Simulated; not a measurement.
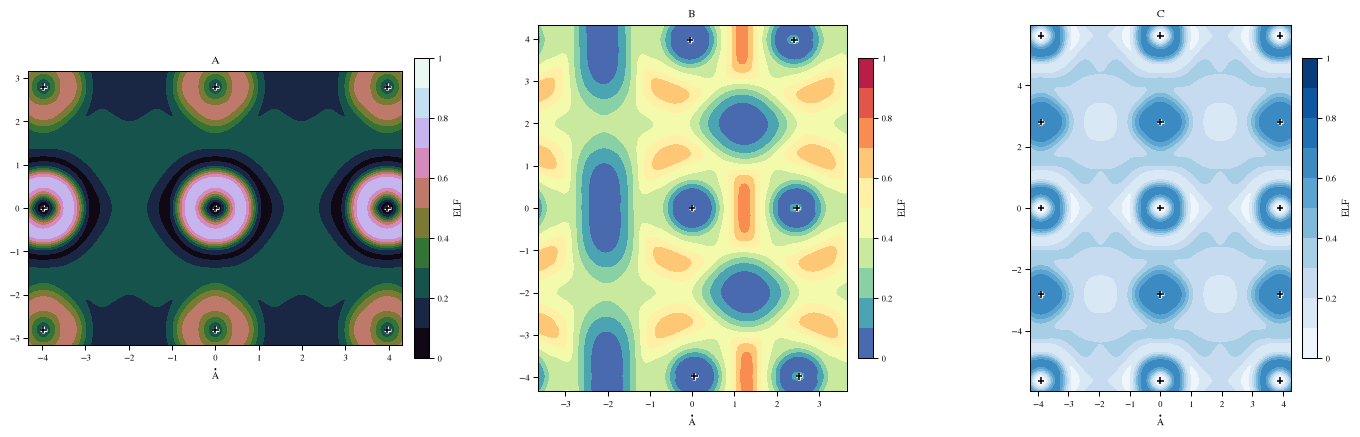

The electron localisation function of 3 systems, each on a plane through atoms (crosses mark nuclei in the plane).

All numbers below come from an electronic-structure code, DFT, PBEsol, PAW with the program's default frozen-core files, scalar-relativistic.

System 1: TiPt₃, the (110) plane of the conventional cell. Space group P4/mmm; changed on purpose from its base cell (equal xx and yy strain of +2 %, PAW files); computed pressure about −9 GPa in this cell; computed without spin polarisation.

System 2: Ge, the (11̄0) plane of the standardised cell. Space group P-1; a structure from a database of computed crystals, not necessarily the ambient phase; changed on purpose from its base cell (equal xy, yz and zx shear strains of -1 %, PAW files).

System 3: ScPd₃, the (110) plane of the conventional cell. Space group Pm-3m; computed pressure about −3 GPa in this cell; computed without spin polarisation.

```
CELL_PARAMETERS angstrom
3.96900 0.00000 0.00000
0.00000 3.96900 0.00000
0.00000 0.00000 3.96900
ATOMIC_POSITIONS crystal
Sc 0.00000 0.00000 0.00000
Pd 0.00000 0.50000 0.50000
Pd 0.50000 0.00000 0.50000
Pd 0.50000 0.50000 0.00000
```

Q: Match each panel to its system.

A: Panel A is system 3, ScPd₃: the plane holds Sc and Pd. Sc–Pd (2.81 Å): the ELF is about 0.20 at the midpoint; no localised pair shows between them. Panel B is system 2, Ge: the plane holds Ge. Panel C is system 1, TiPt₃: the plane holds Ti and Pt. Ti–Pt (2.81 Å): the ELF is about 0.30 at the midpoint.

Cost: 3 timed runs behind this (inputs of 4 atoms) took 6.5 to 59 s of wall time each, on one thread of Arm Neoverse V2 or Intel Xeon 6975P-C (Granite Rapids). Launch command of the longest: `dft run input.yaml --threads 1 --pin off --max-ram 6144MiB --backend cpu --events-out ev --progress --plain --runs-dir out`. The hosts were shared, so the times are rough. The program was a development build.
